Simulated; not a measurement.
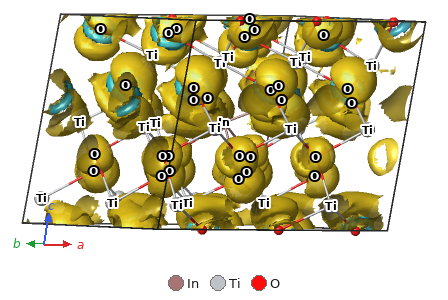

The picture shows: In on a titanium site in TiO2 (54-site supercell, charge −1 at the neutral defect's positions). Change of density from the neutral defect, for each electron added, positive where density is gained: yellow surfaces at +0.002 and cyan ones at −0.002 1/Å³, in the supercell (defect at the centre) seen at an oblique angle (the regions close to the nuclei are left out). Cores are masked to 0.9 Å (In), 1.0 Å (Ti) and 0.6 Å (O).

Host space group P1; k mesh 2×1×2, Gaussian smearing of 0.05 eV; spin-polarised; the charge is compensated by a uniform background, with no correction for the cell's size. The host cell comes from a database of computed structures, not from a measurement. Periodic copies of the defect are only 7.2 Å apart, so its states may overlap. The defect started at one place with small seeded moments; other sites and spin states weren't tried.

Method: DFT PBE, scalar-relativistic, plane waves, PAW.

Core electrons are frozen (PAW), so the fields are smoothed inside the atomic spheres.

Does the defect hold the charge?

Answer. The map is the change of the whole density, so it holds the host's screening as well as the carrier: under 10 % of it stands above the even share that like atoms far from the site hold, and about 15 % lies on the seven atoms within 2.2 Å of the site, out of 54. Shares are sums over atomic cells sized by the Bader volumes. Neither charge state keeps a moment in this calculation; in the one with an odd electron count both spins share partly filled bands, which isn't shown to be the ground state. The neutral cell has no gap at its Fermi level: its highest electrons sit in a partly filled band, so moments needn't be whole; PBE's narrow gaps, its spreading of carriers and the small cell can add to this.

Run times: 75 s (charged defect), 3.8 s (perfect supercell) and 79 s (neutral defect), on 8 threads of Intel(R) Xeon(R) Platinum 8488C (Sapphire Rapids) (shared host).
